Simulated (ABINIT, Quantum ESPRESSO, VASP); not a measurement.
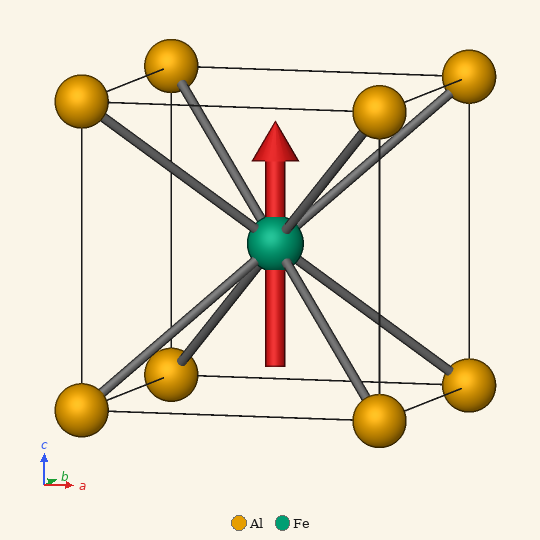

AlFe, caesium chloride (CsCl, B2) type, space group Pm-3m (No. 221), a = 2.910 Å, b = 2.910 Å, c = 2.910 Å, α = 90.00°, β = 90.00°, γ = 90.00°. The run's cell of 2 atoms, with the site moments from ABINIT (JTH PAW PBE v2.0) as arrows (above 0.25 μB; red up, blue down). The cell is a structure as deposited in the Crystallography Open Database.

One fixed geometry in three programs or potential sets. Alike in all runs: functional PBE; k mesh 9 × 9 × 9 on the run's cell of 2 atoms; occupations fermi-dirac, width 0.05 eV; collinear spin, ferromagnetic start; no spin-orbit coupling. All runs are metallic.

```tsv
program	pressure (GPa)	net moment (μB per cell of 2)
ABINIT (JTH PAW PBE v2.0)	-6.4	0.67
Quantum ESPRESSO (SSSP 1.3 efficiency)	-7.0	0.66
VASP (PBE potentials, release 64 Fe, Al)	?	?
```

**Estimate the row of VASP (PBE potentials, release 64 Fe, Al).**

A pressure of -6.1 GPa and a moment of 0.65 μB. The other rows span -7.0 to -6.4 GPa and 0.66 to 0.67 μB.

**Is this cell larger or smaller than the equilibrium cell of this functional?**

Larger: all pressures given are negative (-7.0 to -6.1 GPa), so its volume would shrink.

Plane-wave pressures hold the error of each finite cutoff. Each run keeps the magnetic state that it reached from a ferromagnetic start.

Wall time of the runs with 2 atoms in the input: PBE single point in Quantum ESPRESSO, 2.1 min on one thread of Arm Neoverse V1. Each time covers all that its run computed. The hosts were shared, so the times are rough. The version of Quantum ESPRESSO was 7.5.
